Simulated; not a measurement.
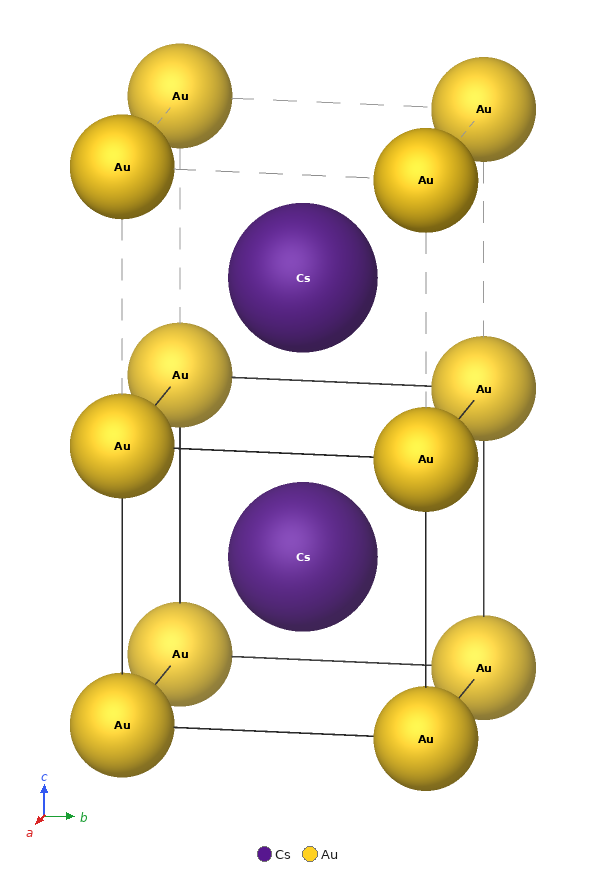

We look at a spheres-only model of the crystal slightly off an axis. The solid frame is a single conventional unit cell within a 1×1×2 block.

CsAu, space group P4/mmm (No. 123), a = 4.47 Å, b = 4.47 Å, c = 4.15 Å, α = 90.00°, β = 90.00°, γ = 90.00°.

The numbers come from DFT PBEsol, scalar-relativistic, plane waves, PAW, using a 420 eV plane-wave basis, Brillouin-zone sampling on a 6×6×6 mesh, Gaussian smearing of 0.05 eV, no spin polarisation.

**Classify it as metallic or gapped, with the value.**

A semiconductor at this level, with a gap of 0.90 eV on the k-mesh (the true edges may lie between mesh points, so the gap can be somewhat smaller).

**What is the computed pressure?**

The computed pressure is -1.5 GPa (stretched: it would shrink).

The initial geometry was a measured structure from the Crystallography Open Database. The cell was then strained or its atoms displaced on purpose. It went into a calculation with the program.

Run time: the PBEsol single point behind this (2 atoms in its input) took 1.7 s of wall time on one thread (processor not recorded). Launch command: `dft run input.yaml --threads 1 --pin off --max-ram 1228MiB --backend cpu --events-out ev --progress --plain --runs-dir out`. The program was a development build.
